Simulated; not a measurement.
AlH3 (space group R-3c, No. 167). Coordinates: a calculation's input that goes back to an entry of the Crystallography Open Database (an earlier step may have relaxed or displaced it).

```cif
data_structure
_symmetry_space_group_name_H-M 'R-3c:H'
_symmetry_Int_Tables_number 167
_cell_length_a 4.4309
_cell_length_b 4.4309
_cell_length_c 11.7744
_cell_angle_alpha 90.000
_cell_angle_beta 90.000
_cell_angle_gamma 120.000
_cell_volume 200.19
loop_
_atom_site_label
_atom_site_type_symbol
_atom_site_symmetry_multiplicity
_atom_site_Wyckoff_symbol
_atom_site_fract_x
_atom_site_fract_y
_atom_site_fract_z
_atom_site_occupancy
Al1 Al 6 b 0.00000 0.00000 0.00000 1
H1 H 18 e 0.62800 0.00000 0.25000 1
```

Analyse the octahedral framework, with x, y, z the pseudocubic axes in the order of the Glazer symbol.

Al at the centres, H at the shared corners, nothing in the cavities: a perovskite-type framework of corner-sharing octahedra with the large cavities empty (ReO3 type).

About x: out of phase, 13.8°; about y: out of phase, 13.8°; about z: out of phase, 13.8°. Glazer symbol a⁻a⁻a⁻ (angles are the components of the best-fitting rigid rotation, averaged over the octahedra).

Al–H–Al angles along x: 141.2°; along y: 141.2°; along z: 141.2°.

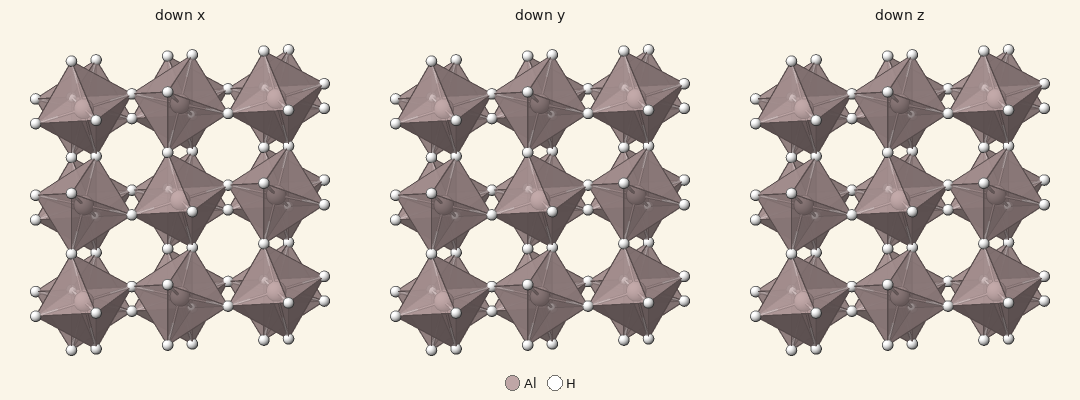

Blocks of 3 × 3 × 3 octahedra, seen down the three pseudocubic axes x, y and z (centre-to-centre directions).

The PBE single point behind this (16 atoms in its input) took 0.4 s of wall time on 4 threads (processor not recorded). Command: `dft run input.yaml --threads 4 --pin off --max-ram 5120MiB --backend cpu --events-out ev --progress --plain --runs-dir out`. The program was a development build.
